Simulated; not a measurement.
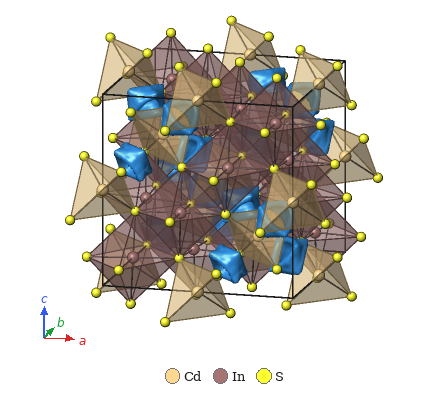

Bond-valence mismatch map for Li+ in CdIn₂S₄ (Fd-3m): the blue surface encloses the points where |V − 1| < 0.15 v.u. (1×1×1 cells, view slightly off an axis). Pale faces close the region where the drawn box cuts it.

At each point the valence sum V of a Li+ ion is computed from the anions within 5 Å (s = exp((R0 − d)/b), R0 fitted to published crystal structures with b = 0.37 Å; R0: Li+–S 1.950 Å). Points too close to the other cations are excluded (2.0 Å from Cd, 2.0 Å from In). Li+ is a guest here, not part of the formula. This is an empirical screen for pathways, not an energy calculation.

Origin of the cell: the geometry relaxed with DFT, PBE, plane waves, PAW.

```yaml
crystal:
  lattice:
    - [11.01687, 0.00000, 0.00000]
    - [0.00000, 11.01687, 0.00000]
    - [0.00000, 0.00000, 11.01687]
  atoms:
    - { symbol: Cd, position: [0.00000, 0.00000, 0.50000] }
    - { symbol: Cd, position: [0.25000, 0.75000, 0.25000] }
    - { symbol: In, position: [0.12500, 0.12500, 0.12500] }
    - { symbol: In, position: [0.62500, 0.87500, 0.37500] }
    - { symbol: In, position: [0.87500, 0.87500, 0.12500] }
    - { symbol: In, position: [0.37500, 0.12500, 0.37500] }
    - { symbol: S, position: [0.38464, 0.88464, 0.38464] }
    - { symbol: S, position: [0.36536, 0.13464, 0.13464] }
    - { symbol: S, position: [0.61536, 0.11536, 0.38464] }
    - { symbol: S, position: [0.13464, 0.36536, 0.13464] }
    - { symbol: S, position: [0.88464, 0.11536, 0.11536] }
    - { symbol: S, position: [0.36536, 0.36536, 0.36536] }
    - { symbol: S, position: [0.11536, 0.88464, 0.11536] }
    - { symbol: S, position: [0.13464, 0.13464, 0.36536] }
    - { symbol: Cd, position: [0.00000, 0.50000, 0.00000] }
    - { symbol: Cd, position: [0.25000, 0.25000, 0.75000] }
    - { symbol: In, position: [0.12500, 0.62500, 0.62500] }
    - { symbol: In, position: [0.62500, 0.37500, 0.87500] }
    - { symbol: In, position: [0.87500, 0.37500, 0.62500] }
    - { symbol: In, position: [0.37500, 0.62500, 0.87500] }
    - { symbol: S, position: [0.38464, 0.38464, 0.88464] }
    - { symbol: S, position: [0.36536, 0.63464, 0.63464] }
    - { symbol: S, position: [0.61536, 0.61536, 0.88464] }
    - { symbol: S, position: [0.13464, 0.86536, 0.63464] }
    - { symbol: S, position: [0.88464, 0.61536, 0.61536] }
    - { symbol: S, position: [0.36536, 0.86536, 0.86536] }
    - { symbol: S, position: [0.11536, 0.38464, 0.61536] }
    - { symbol: S, position: [0.13464, 0.63464, 0.86536] }
    - { symbol: Cd, position: [0.50000, 0.00000, 0.00000] }
    - { symbol: Cd, position: [0.75000, 0.75000, 0.75000] }
    - { symbol: In, position: [0.62500, 0.12500, 0.62500] }
    - { symbol: In, position: [0.12500, 0.87500, 0.87500] }
    - { symbol: In, position: [0.37500, 0.87500, 0.62500] }
    - { symbol: In, position: [0.87500, 0.12500, 0.87500] }
    - { symbol: S, position: [0.88464, 0.88464, 0.88464] }
    - { symbol: S, position: [0.86536, 0.13464, 0.63464] }
    - { symbol: S, position: [0.11536, 0.11536, 0.88464] }
    - { symbol: S, position: [0.63464, 0.36536, 0.63464] }
    - { symbol: S, position: [0.38464, 0.11536, 0.61536] }
    - { symbol: S, position: [0.86536, 0.36536, 0.86536] }
    - { symbol: S, position: [0.61536, 0.88464, 0.61536] }
    - { symbol: S, position: [0.63464, 0.13464, 0.86536] }
    - { symbol: Cd, position: [0.50000, 0.50000, 0.50000] }
    - { symbol: Cd, position: [0.75000, 0.25000, 0.25000] }
    - { symbol: In, position: [0.62500, 0.62500, 0.12500] }
    - { symbol: In, position: [0.12500, 0.37500, 0.37500] }
    - { symbol: In, position: [0.37500, 0.37500, 0.12500] }
    - { symbol: In, position: [0.87500, 0.62500, 0.37500] }
    - { symbol: S, position: [0.88464, 0.38464, 0.38464] }
    - { symbol: S, position: [0.86536, 0.63464, 0.13464] }
    - { symbol: S, position: [0.11536, 0.61536, 0.38464] }
    - { symbol: S, position: [0.63464, 0.86536, 0.13464] }
    - { symbol: S, position: [0.38464, 0.61536, 0.11536] }
    - { symbol: S, position: [0.86536, 0.86536, 0.36536] }
    - { symbol: S, position: [0.61536, 0.38464, 0.11536] }
    - { symbol: S, position: [0.63464, 0.63464, 0.36536] }
```

How are the low-mismatch regions connected?

No path at this level: the regions are isolated pockets that do not connect across cells.

At which mismatch do paths open?

From a mismatch of about 0.20 v.u. the regions form a three-dimensional network. These are grid estimates, good to about 0.1 v.u.

Timing: the PBE relaxation behind this (14 atoms in its input) took 23 s of wall time on 4 threads of Arm Neoverse V1, with a peak memory of 1.1 GiB. Launch command: `dft run input.yaml --threads 4 --pin off --max-ram 7372MiB --backend cpu --events-out ev --progress --plain --runs-dir out`. The host was shared, so the time is rough. The program was a development build.
